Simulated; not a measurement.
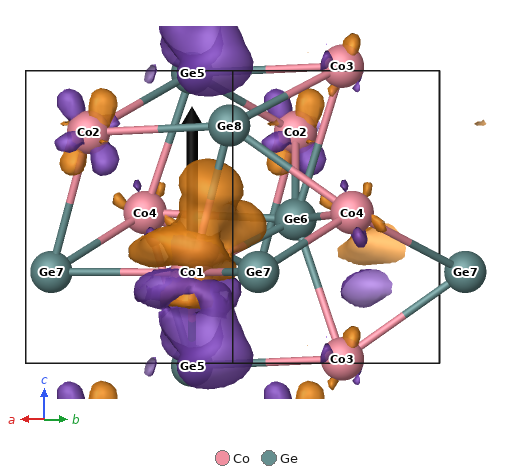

The picture shows: CoGe. Co1 was moved by 0.10 Å along [0 0 1] in the axes of the cell drawn (arrow, not to scale). Change of the density less the rigid motion of the neutral atom's own density: orange surfaces at +0.008 and purple ones at −0.008 e/Å³, in the cell of the calculation (origin moved) seen along [110].

Space group P2_13; the calculation finds a residual pressure of about 7 GPa at this fixed cell; computed without spin polarisation. The cell comes from a database of computed structures, not from a measurement.

The calculation used DFT PBE, scalar-relativistic, plane waves, PAW.

The plotted fields are those of the smooth pseudo-waves, so they aren't physical inside the PAW spheres.

```
CELL_PARAMETERS angstrom
4.57947 0.00000 0.00000
0.00000 4.57947 0.00000
0.00000 0.00000 4.57947
ATOMIC_POSITIONS crystal
Co 0.13683 0.13683 0.15867
Co 0.36317 0.86317 0.63683
Co 0.63683 0.36317 0.86317
Co 0.86317 0.63683 0.36317
Ge 0.83981 0.83981 0.83981
Ge 0.66019 0.16019 0.33981
Ge 0.33981 0.66019 0.16019
Ge 0.16019 0.33981 0.66019
```

Q: Describe the electronic response.

A: About 0.10 e is rearranged in the cell. Outside the cores the largest gain lies at the edge of the masked core of Co, and the largest loss lies there too, on other sides.

Q: How much does the computed force on the atom change?

A: The force on it changes by 0.95 eV/Å along the move, against it: a stiffness of about 9.5 eV/Å² for this sublattice shift.

Run times: 4.2 min (moved atom) and 110 s (base cell), on 2 threads of Arm Neoverse N1, on a shared host.
